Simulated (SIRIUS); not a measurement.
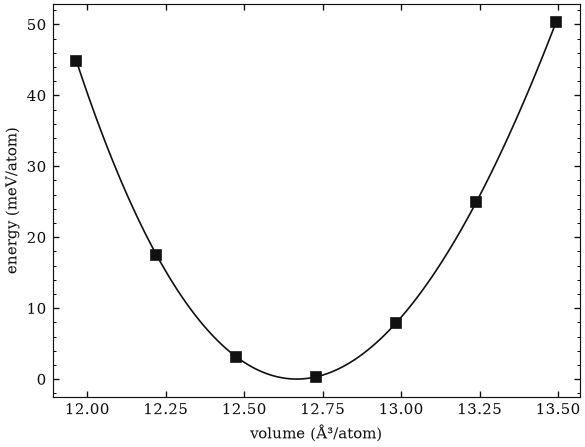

The plot gives the computed energy against volume for W₂C, space group P-3m1 (No. 164).

Structure:
```cif
data_structure
_symmetry_space_group_name_H-M 'P 1'
_symmetry_Int_Tables_number 1
_cell_length_a 3.0700
_cell_length_b 3.0700
_cell_length_c 4.6784
_cell_angle_alpha 90.000
_cell_angle_beta 90.000
_cell_angle_gamma 120.000
_cell_volume 38.19
loop_
_atom_site_label
_atom_site_type_symbol
_atom_site_fract_x
_atom_site_fract_y
_atom_site_fract_z
_atom_site_occupancy
W1 W 0.66667 0.33333 0.25367 1
W2 W 0.33333 0.66667 0.74633 1
C1 C 0.00000 0.00000 0.00000 1
```

Method: all-electron LAPW DFT, no spin polarisation; energies at scaled volumes of the given cell, shape and fractions fixed, counted from the fit's minimum, third-order Birch-Murnaghan fit (SIRIUS 7.12.0). Level: PBE.

- k mesh: 10×10×6
- occupations: Fermi–Dirac
- smearing width: 0.05 eV
- potentials: all electron FP LAPW
- program settings: basis apw+lo standard, gk cutoff 4.66 1/bohr, pw cutoff 24 1/bohr

Give the fitted equation-of-state parameters.

Answer. A third-order Birch–Murnaghan fit gives V0 = 12.67 Å³/atom, B0 = 334 GPa and B′ = 4.3.

Note: shape and atomic fractions are frozen while scaling, which makes layered, chain and framework solids too stiff.

The PBE equation of state behind this (3 atoms in its input) needed 57 min on one thread of Arm Neoverse V1. The host was shared with other jobs, which can slow a run.
